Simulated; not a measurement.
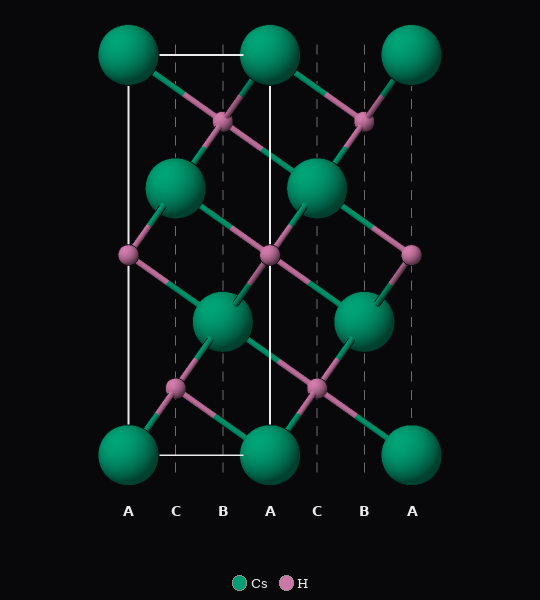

The picture looks along a close-packed row of the hexagonal mesh; [111] points upwards. The dashed lines mark the three columns A (0, 0), B (1/3, 2/3) and C (2/3, 1/3). The box is the hexagonal cell of the face-centred cubic lattice. The sequence starts with the first layer at or above the cell's origin.

CsH (space group Fm-3m, No. 225). Coordinates: a calculation's input that goes back to an entry of the Crystallography Open Database (an earlier step may have relaxed or displaced it).

Question: Give the sequence of layers in one repeat, with element and column.

Answer: Cs(A) – H(C) – Cs(B) – H(A) – Cs(C) – H(B) (six layers in 11.04 Å).

Question: How are the H layers alone stacked?

Answer: H layers alone: CAB, the cubic close-packed type.

Question: Which positions between or in the H layers do the other atoms fill?

Answer: Cs: three octahedral sites in each hexagonal cell.

Heights of the layers:

```tsv
layer	atoms (column)	height (Å)	to next (Å)
1	Cs(A)	0.00	1.84
2	H(C)	1.84	1.84
3	Cs(B)	3.68	1.84
4	H(A)	5.52	1.84
5	Cs(C)	7.36	1.84
6	H(B)	9.20	1.84
```

Run time: the run behind this (2 atoms in its input) needed 8.9 s (wall time) on one thread of Arm Neoverse V1, with a peak memory of 0.23 GiB. Command: `dft run input.yaml --threads 1 --pin off --max-ram 2048MiB --backend cpu --events-out ev --progress --plain --runs-dir out`. The host was shared, so the time is rough. The program was a development build.
